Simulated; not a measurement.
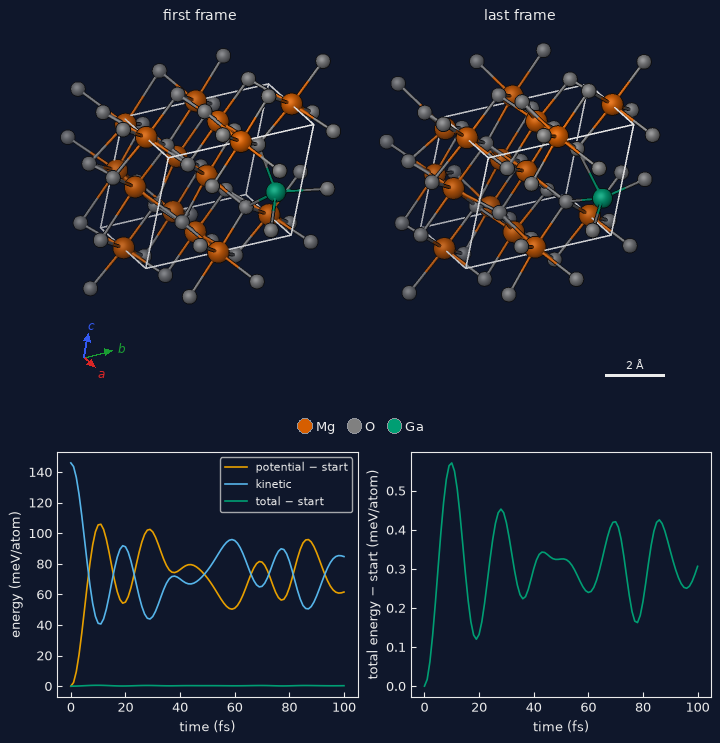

Molecular dynamics of MgO with an interstitial Ga (17 atoms in the cell), 100 fs long. A ball-and-stick model of the reduced simulation cell, seen slightly off an axis. Bonds to atoms that aren't drawn are left out. Lengths and directions refer to the drawn axes.

All numbers below come from DFT PBE, scalar-relativistic, plane waves, PAW. Run with plane-wave cutoff 420 eV; k-point mesh 2 × 2 × 2; Fermi-Dirac smearing 0.05 eV; spin collinear; low-accuracy preset; constant energy (NVE); velocities drawn for 1200 K; time step 1 fs.

### Check the integration.

The total energy stays between 0 and 0.57 meV per atom of its start. A straight-line fit has a slope that amounts to +0.0078 meV per atom over 100 fs (under 0.1 % of the mean kinetic energy), and the ripple about it is 0.5 % of the kinetic energy's fluctuation. With a drift under 2 % and a ripple under 7 %, the integration is accurate. Over the second half the temperature averages 632 K (spread ±105 K). The first frame carries almost no forces, so kinetic energy first flows into potential energy: the temperature drops from 1200 to 334 K within 11 fs, and without a thermostat its mean stays below the start. The potential energy in the second half lies on average 69.4 meV per atom above the first frame.

Limits of the set-up: the k-point mesh may be coarse for a cell with partly filled bands; the program's low-accuracy preset was used; the periodic images lie only 5.3 Å apart, so the values are limited by the cell's size.

The run took 19 min on 1 thread of Intel(R) Xeon(R) Platinum 8259CL CPU @ 2.50GHz (Skylake/Cascade Lake), with other jobs on the host, peak memory 0.84 GiB.

PAW datasets: the set soft_1.
